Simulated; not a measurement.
The calculation's input:

```
crystal:
  lattice:
    - [4.6554375016, 0.0, 0.0]
    - [-2.3277187508, 4.0317271421, 0.0]
    - [0.0, 0.0, 10.42318864]
  atoms:
    - { symbol: Hg, position: [0.31614153, 0.31614153, 0.0] }
    - { symbol: Hg, position: [0.0, 0.68385847, 0.6666666667] }
    - { symbol: Hg, position: [0.68385847, 0.0, 0.3333333333] }
    - { symbol: Te, position: [0.48557095, 0.48557095, 0.5] }
    - { symbol: Te, position: [0.0, 0.51442905, 0.1666666667] }
    - { symbol: Te, position: [0.51442905, 0.0, 0.8333333333] }
basis:
  ecutwfc: 850
kpoints:
  mp_grid: { grid: [6, 6, 4] }
hamiltonian:
  xc: pbesol
scf:
  occupations: { method: gaussian, width: 0.02 }
output:
  forces: true
  stress: true
  eigenvalues: true
  write_density: true
  write_potential: true
  elf: true
  volumetric_format: npy
```

Command:

```sh
dft run input.yaml --threads 1 --pin off --max-ram 2560MiB --backend cpu --events-out ev --progress --plain --runs-dir out
```

Below, planes, directions and counts refer to the conventional cell (a = 4.66 Å, b = 4.66 Å, c = 10.42 Å, α = 90.00°, β = 90.00°, γ = 120.00°).

Space group P3₁21; a structure from a database of computed crystals, not necessarily the ambient phase.

The calculation used DFT PBEsol, scalar-relativistic, plane waves, PAW.

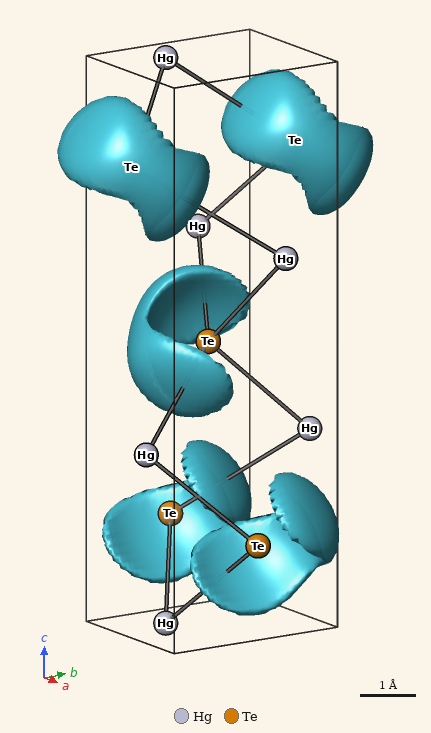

HgTe. Isosurface of the ELF at 0.65 (cyan), seen slightly off an axis. Core shells and regions of very low density are left out. Sticks mark near contacts.

Question: Identify the bonds, lone pairs and shells in this picture.

Answer: At this value the surface marks out three regions wrapped around Te (the valence shell of each), counted in one cell of 6 atoms. Any copies at cell faces, edges or corners count once. Profiles from the grid: Hg–Te (2.72 Å): the ELF is about 0.50 at the midpoint and 0.30 at its lowest between the atoms (no shared electron pair shows on this line).

Question: Metal or insulator at this level of theory?

Answer: It is gapped, with a Kohn–Sham gap of 0.61 eV on the k-point mesh, an upper bound to the gap of this method.

Cost: the PBEsol single point behind this (6 atoms in its input) took 96 s of wall time on one thread of Arm Neoverse V1, with a peak memory of 0.95 GiB. The host was shared, and the program was a development build.
